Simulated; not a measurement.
## Run report: Al15ZnO24 (charge −1), geometry relaxation (part 3 of 3)

Continued. System: Al15ZnO24 (defect cell, 40 atoms in the cell, total charge −1). Method: DFT PBE, scalar-relativistic, plane waves, PAW, no spin polarisation; cutoff 420 eV, 2×2×2 k-mesh, Gaussian smearing of 0.02 eV. The structure derives from a Materials Project entry. It belongs to a series of runs on one base structure; here: Zn_Al, charge -1, atoms relaxed at the host's cell.

## Trajectory as extended XYZ, continued
```
40
Lattice="-4.8086 -2.7762 4.3749 4.8086 -2.7762 4.3749 0.0000 5.5525 4.3749" Properties=species:S:1:pos:R:3:forces:R:3 step=2 energy=-25045.91218
Zn    0.0000    0.0000    1.8313    0.0000   0.0000  -0.2642
Al   -0.0046   -2.7693    6.3116   -0.0085   0.1437  -0.0584
Al   -2.3960    1.3886    6.3116    0.1287  -0.0645  -0.0584
Al    2.4006    1.3807    6.3116   -0.1202  -0.0792  -0.0584
Al    0.0000    0.0000    4.5743    0.0000   0.0000  -0.3536
Al    0.0001   -2.7555    8.9877   -0.1019  -0.2505   0.1477
Al   -2.3864    1.3776    8.9877   -0.1660   0.2135   0.1477
Al    2.3862    1.3779    8.9877    0.2679   0.0370   0.1477
Al    0.0000    0.0000    8.5022    0.0000   0.0000  -0.0499
Al   -0.0119    2.7771    4.1302    0.0257  -0.2057   0.1235
Al    2.4110   -1.3783    4.1302   -0.1910   0.0806   0.1235
Al   -2.3991   -1.3988    4.1302    0.1653   0.1251   0.1235
Al    0.0000    0.0000   11.1877    0.0000   0.0000   0.0641
Al    0.0022    2.7810    6.8033    0.0184   0.3875  -0.0693
Al    2.4073   -1.3924    6.8033    0.3263  -0.2097  -0.0693
Al   -2.4096   -1.3886    6.8033   -0.3448  -0.1778  -0.0693
O     0.9321    1.3859    7.6627    0.0029  -0.1110   0.0597
O    -3.8771    1.3932    7.6635   -0.0008   0.1063  -0.0635
O    -1.4716   -2.7675    7.6392    0.1060   0.0501  -0.0453
O    -1.5340    0.0245    3.3527   -0.2034  -0.0715   0.1910
O    -0.7278    1.4721    5.4839   -0.0806  -0.0376   0.0406
O    -0.7419   -1.2599    9.8412    0.0126   0.0564  -0.0018
O    -3.0125   -2.6525    5.4328    0.2540   0.0157  -0.1864
O     1.6758   -2.6827    5.4910   -0.0226  -0.0731   0.0636
O     0.7342   -1.5002    7.6627   -0.0976   0.0529   0.0597
O     0.7882    1.3162    3.3527    0.0398   0.2119   0.1910
O     3.1451    2.6610    7.6635    0.0924  -0.0524  -0.0635
O    -1.6609    2.6582    7.6392   -0.0096  -0.1169  -0.0453
O    -1.6663    0.1143    7.6627    0.0946   0.0580   0.0597
O     3.1326    0.1093    7.6392   -0.0964   0.0668  -0.0453
O     0.7458   -1.3407    3.3527    0.1636  -0.1404   0.1910
O     0.7320   -4.0543    7.6635   -0.0916  -0.0538  -0.0635
O     1.6388   -0.1058    5.4839    0.0078   0.0886   0.0406
O    -3.1612   -0.1099    5.4910   -0.0520   0.0561   0.0636
O    -0.7201    1.2725    9.8412    0.0425  -0.0391  -0.0018
O    -0.7909    3.9351    5.4328   -0.1134  -0.2279  -0.1864
O    -0.9110   -1.3663    5.4839    0.0729  -0.0511   0.0406
O     3.8033   -1.2827    5.4328   -0.1406   0.2121  -0.1864
O     1.4854    2.7927    5.4910    0.0746   0.0170   0.0636
O     1.4621   -0.0126    9.8412   -0.0552  -0.0173  -0.0018
40
Lattice="-4.8086 -2.7762 4.3749 4.8086 -2.7762 4.3749 0.0000 5.5525 4.3749" Properties=species:S:1:pos:R:3:forces:R:3 step=3 energy=-25045.95205
Zn    0.0000    0.0000    1.8041    0.0000   0.0000  -0.2115
Al   -0.0041   -2.7619    6.3116   -0.0145   0.0547   0.0158
Al   -2.3899    1.3845    6.3116    0.0547  -0.0148   0.0158
Al    2.3939    1.3775    6.3116   -0.0401  -0.0399   0.0158
Al    0.0000    0.0000    4.5549    0.0000   0.0000  -0.0220
Al   -0.0074   -2.7611    8.9918    0.0088   0.0112  -0.0206
Al   -2.3875    1.3870    8.9918    0.0053  -0.0132  -0.0206
Al    2.3949    1.3742    8.9918   -0.0141   0.0020  -0.0206
Al    0.0000    0.0000    8.5023    0.0000   0.0000  -0.0161
Al   -0.0106    2.7687    4.1348    0.0070  -0.0389   0.0103
Al    2.4031   -1.3752    4.1348   -0.0371   0.0134   0.0103
Al   -2.3925   -1.3935    4.1348    0.0302   0.0255   0.0103
Al    0.0000    0.0000   11.1909    0.0000   0.0000  -0.0287
Al    0.0056    2.7946    6.8015    0.0102   0.0435   0.0353
Al    2.4174   -1.4021    6.8015    0.0326  -0.0306   0.0353
Al   -2.4230   -1.3924    6.8015   -0.0428  -0.0129   0.0353
O     0.9327    1.3857    7.6681    0.0122  -0.0042  -0.0334
O    -3.8771    1.3966    7.6655    0.0005   0.0088   0.0320
O    -1.4733   -2.7650    7.6360   -0.0034   0.0163  -0.0213
O    -1.5374    0.0205    3.3568   -0.0069  -0.0034   0.0255
O    -0.7265    1.4668    5.4838   -0.0254  -0.0079  -0.0397
O    -0.7459   -1.2590    9.8428    0.0120   0.0031  -0.0012
O    -3.0012   -2.6449    5.4227   -0.0478  -0.0095   0.0703
O     1.6812   -2.6900    5.4988   -0.0004   0.0210   0.0195
O     0.7337   -1.5006    7.6681   -0.0098  -0.0085  -0.0334
O     0.7865    1.3212    3.3568    0.0005   0.0077   0.0255
O     3.1481    2.6594    7.6655    0.0073  -0.0048   0.0320
O    -1.6579    2.6584    7.6360    0.0158  -0.0052  -0.0213
O    -1.6664    0.1149    7.6681   -0.0025   0.0127  -0.0334
O     3.1312    0.1066    7.6360   -0.0124  -0.0111  -0.0213
O     0.7509   -1.3417    3.3568    0.0064  -0.0043   0.0255
O     0.7290   -4.0560    7.6655   -0.0078  -0.0039   0.0320
O     1.6335   -0.1042    5.4838    0.0058   0.0260  -0.0397
O    -3.1702   -0.1110    5.4988    0.0184  -0.0102   0.0195
O    -0.7174    1.2754    9.8428   -0.0033  -0.0120  -0.0012
O    -0.7900    3.9216    5.4227    0.0156   0.0462   0.0703
O    -0.9070   -1.3626    5.4838    0.0196  -0.0180  -0.0397
O     3.7912   -1.2767    5.4227    0.0321  -0.0366   0.0703
O     1.4890    2.8009    5.4988   -0.0180  -0.0109   0.0195
O     1.4632   -0.0165    9.8428   -0.0087   0.0089  -0.0012
40
Lattice="-4.8086 -2.7762 4.3749 4.8086 -2.7762 4.3749 0.0000 5.5525 4.3749" Properties=species:S:1:pos:R:3:forces:R:3 step=4 energy=-25045.95664
Zn    0.0000    0.0000    1.7850    0.0000   0.0000  -0.0581
Al   -0.0052   -2.7595    6.3108    0.0067   0.0420   0.0143
Al   -2.3871    1.3843    6.3108    0.0330  -0.0267   0.0143
Al    2.3924    1.3752    6.3108   -0.0397  -0.0152   0.0143
Al    0.0000    0.0000    4.5491    0.0000   0.0000  -0.0269
Al   -0.0069   -2.7611    8.9920    0.0269   0.0213  -0.0221
Al   -2.3877    1.3866    8.9920    0.0049  -0.0340  -0.0221
Al    2.3947    1.3745    8.9920   -0.0319   0.0127  -0.0221
Al    0.0000    0.0000    8.5010    0.0000   0.0000  -0.0027
Al   -0.0121    2.7676    4.1385    0.0297  -0.0578  -0.0188
Al    2.4028   -1.3733    4.1385   -0.0649   0.0032  -0.0188
Al   -2.3907   -1.3943    4.1385    0.0352   0.0546  -0.0188
Al    0.0000    0.0000   11.1922    0.0000   0.0000  -0.0327
Al    0.0059    2.7985    6.8047    0.0299   0.0217   0.0277
Al    2.4206   -1.4044    6.8047    0.0038  -0.0368   0.0277
Al   -2.4266   -1.3941    6.8047   -0.0338   0.0151   0.0277
O     0.9324    1.3858    7.6662    0.0087  -0.0099  -0.0123
O    -3.8781    1.3951    7.6679    0.0064   0.0386   0.0226
O    -1.4734   -2.7648    7.6366    0.0209   0.0201  -0.0207
O    -1.5358    0.0185    3.3584   -0.0328   0.0104  -0.0274
O    -0.7275    1.4656    5.4785   -0.0333   0.0406   0.0312
O    -0.7461   -1.2589    9.8430    0.0112   0.0029  -0.0023
O    -3.0016   -2.6459    5.4259    0.0108  -0.0119   0.0325
O     1.6818   -2.6889    5.5000    0.0010   0.0020   0.0168
O     0.7339   -1.5003    7.6662   -0.0129  -0.0026  -0.0123
O     0.7840    1.3208    3.3584    0.0254   0.0232  -0.0274
O     3.1472    2.6610    7.6679    0.0302  -0.0249   0.0226
O    -1.6577    2.6584    7.6366    0.0069  -0.0282  -0.0207
O    -1.6663    0.1146    7.6662    0.0042   0.0124  -0.0123
O     3.1311    0.1064    7.6366   -0.0278   0.0081  -0.0207
O     0.7519   -1.3393    3.3584    0.0074  -0.0336  -0.0274
O     0.7309   -4.0561    7.6679   -0.0366  -0.0137   0.0226
O     1.6330   -0.1028    5.4785    0.0518   0.0085   0.0312
O    -3.1695   -0.1120    5.5000    0.0012  -0.0019   0.0168
O    -0.7172    1.2756    9.8430   -0.0031  -0.0111  -0.0023
O    -0.7906    3.9224    5.4259   -0.0157  -0.0034   0.0325
O    -0.9055   -1.3628    5.4785   -0.0186  -0.0491   0.0312
O     3.7922   -1.2765    5.4259    0.0049   0.0153   0.0325
O     1.4877    2.8009    5.5000   -0.0022  -0.0001   0.0168
O     1.4633   -0.0167    9.8430   -0.0081   0.0083  -0.0023
40
Lattice="-4.8086 -2.7762 4.3749 4.8086 -2.7762 4.3749 0.0000 5.5525 4.3749" Properties=species:S:1:pos:R:3:forces:R:3 step=5 energy=-25045.95885
Zn    0.0000    0.0000    1.7691    0.0000   0.0000  -0.0160
Al   -0.0066   -2.7567    6.3120    0.0026  -0.0010  -0.0003
Al   -2.3841    1.3840    6.3120   -0.0021  -0.0018  -0.0003
Al    2.3906    1.3726    6.3120   -0.0005   0.0027  -0.0003
Al    0.0000    0.0000    4.5439    0.0000   0.0000  -0.0003
Al   -0.0054   -2.7592    8.9912    0.0074  -0.0036   0.0051
Al   -2.3868    1.3843    8.9912   -0.0069  -0.0046   0.0051
Al    2.3922    1.3749    8.9912   -0.0006   0.0083   0.0051
Al    0.0000    0.0000    8.5015    0.0000   0.0000   0.0058
Al   -0.0129    2.7649    4.1383    0.0095  -0.0078  -0.0013
Al    2.4009   -1.3713    4.1383   -0.0115  -0.0043  -0.0013
Al   -2.3880   -1.3936    4.1383    0.0020   0.0122  -0.0013
Al    0.0000    0.0000   11.1913    0.0000   0.0000  -0.0038
Al    0.0076    2.7994    6.8061    0.0058   0.0130  -0.0009
Al    2.4206   -1.4063    6.8061    0.0083  -0.0115  -0.0009
Al   -2.4282   -1.3931    6.8061   -0.0142  -0.0014  -0.0009
O     0.9324    1.3851    7.6655   -0.0018  -0.0046   0.0024
O    -3.8780    1.3975    7.6726    0.0018   0.0012  -0.0002
O    -1.4724   -2.7626    7.6366    0.0060   0.0049  -0.0047
O    -1.5360    0.0178    3.3558   -0.0130   0.0015  -0.0087
O    -0.7279    1.4658    5.4775   -0.0058   0.0058   0.0056
O    -0.7456   -1.2584    9.8438   -0.0012   0.0020   0.0002
O    -2.9967   -2.6472    5.4288   -0.0222  -0.0039   0.0044
O     1.6806   -2.6884    5.5014    0.0002  -0.0025   0.0032
O     0.7333   -1.5000    7.6655   -0.0031   0.0039   0.0024
O     0.7834    1.3213    3.3558    0.0078   0.0105  -0.0087
O     3.1493    2.6597    7.6726    0.0002  -0.0022  -0.0002
O    -1.6563    2.6565    7.6366    0.0013  -0.0076  -0.0047
O    -1.6657    0.1150    7.6655    0.0049   0.0007   0.0024
O     3.1287    0.1061    7.6366   -0.0072   0.0027  -0.0047
O     0.7526   -1.3391    3.3558    0.0052  -0.0120  -0.0087
O     0.7287   -4.0572    7.6726   -0.0020   0.0010  -0.0002
O     1.6334   -0.1025    5.4775    0.0079   0.0021   0.0056
O    -3.1686   -0.1112    5.5014   -0.0023   0.0011   0.0032
O    -0.7170    1.2749    9.8438    0.0024   0.0001   0.0002
O    -0.7942    3.9188    5.4288    0.0078   0.0212   0.0044
O    -0.9055   -1.3633    5.4775   -0.0022  -0.0079   0.0056
O     3.7908   -1.2716    5.4288    0.0145  -0.0173   0.0044
O     1.4880    2.7997    5.5014    0.0021   0.0015   0.0032
O     1.4626   -0.0165    9.8438   -0.0011  -0.0021   0.0002
```

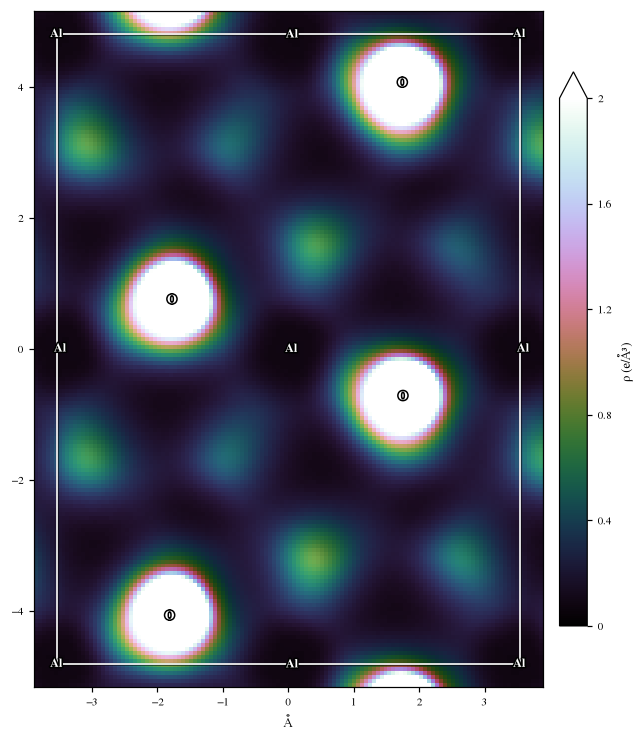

Figure 1. Valence electron density on the (011) plane of the calculation cell. Atoms in the plane: Al and O. Al–O (1.85 Å): the density is about 0.66 e/Å³ at the midpoint. Al–O (1.88 Å): ρ at the midpoint is about 0.61 e/Å³. Al–O (1.94 Å): ρ is about 0.55 e/Å³ halfway. Al–O (1.99 Å): the density is about 0.49 e/Å³ at the midpoint. Al–O (2.02 Å): ρ is about 0.47 e/Å³ halfway. Away from the nuclei the density in this plane falls to 0.07 e/Å³ at its lowest. The plotted fields are those of the smooth pseudo-waves, so they aren't physical inside the PAW spheres.

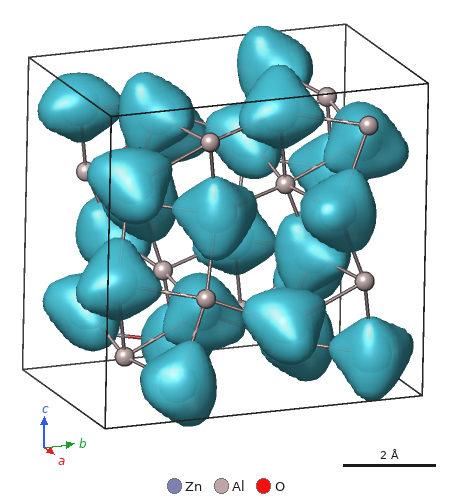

Figure 2. Isosurface of the ELF at 0.75 (cyan), seen slightly off an axis. Core shells and regions of very low density are left out. Sticks mark near contacts. The outline is the calculation cell. Along the contacts the grid gives the following. Al–O (1.82 Å): the ELF is about 0.80 at the midpoint. Zn–O (1.95 Å): the ELF is about 0.25 at the midpoint.

The PBE relaxation behind this (40 atoms in its input) took 14 s (wall time) on 8 threads of Arm Neoverse V2, with a peak memory of 0.82 GiB. The command was `dft run input.yaml --threads 8 --pin off --max-ram 16384MiB --backend cpu --events-out ev --progress --plain --runs-dir out`. The machine was shared with other jobs. The program was a development build.
